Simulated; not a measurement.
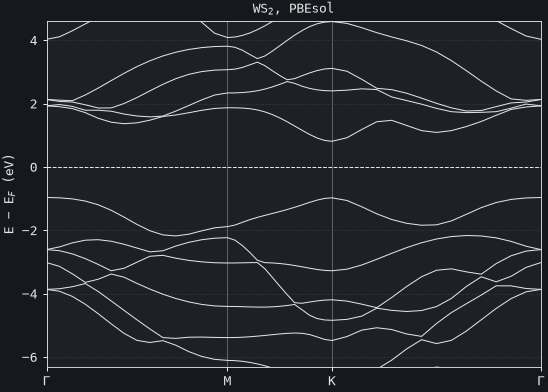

Band structure. Energies are counted from the Fermi level.

System: a single 1H layer of WS$_{2}$, 3 atoms in the cell.

Level of theory: PBEsol, built-in PAW, no spin polarisation, no spin-orbit coupling, 10×10×2 k mesh, 420 eV cutoff, Fermi-Dirac smearing of 0.05 eV.

Question: Metal, semiconductor or insulator, and what is the gap?

Answer: The bands leave a gap. The gap along this path is 1.77 eV, from the valence-band top at Γ to the conduction-band bottom at K; the smallest direct gap, at K, is only slightly larger at 1.78 eV. At K the top valence band lies only 0.01 eV lower.

Question: How many bands meet at the valence-band top?

Answer: The top valence level at Γ is a single band, not degenerate (spin aside).

Question: What are the direct gaps at Γ, M and K?

Answer: The direct gaps are 2.89 eV at Γ, 3.75 eV at M and 1.78 eV at K.

Question: How much do the top valence band and the lowest conduction band disperse along the path?

Answer: The top valence band spans 1.2 eV and the lowest conduction band 1.1 eV.

Spin-orbit coupling is left out, which matters for W. The PAW data sets were made with another functional. The measured monolayer has a direct gap at K; the cell width and spin-orbit coupling decide how near Γ comes to the top. LDA, GGA and most meta-GGA functionals understate gaps.

The PBEsol band structure behind this (3 atoms in its input) needed 20 s (wall time) on 2 threads of Arm Neoverse V2, with a peak memory of 0.5 GiB. Command: `dft run input.yaml --threads 2 --pin off --max-ram 5632MiB --backend cpu --events-out ev --progress --plain --runs-dir out`. The host was shared, and the program was a development build.
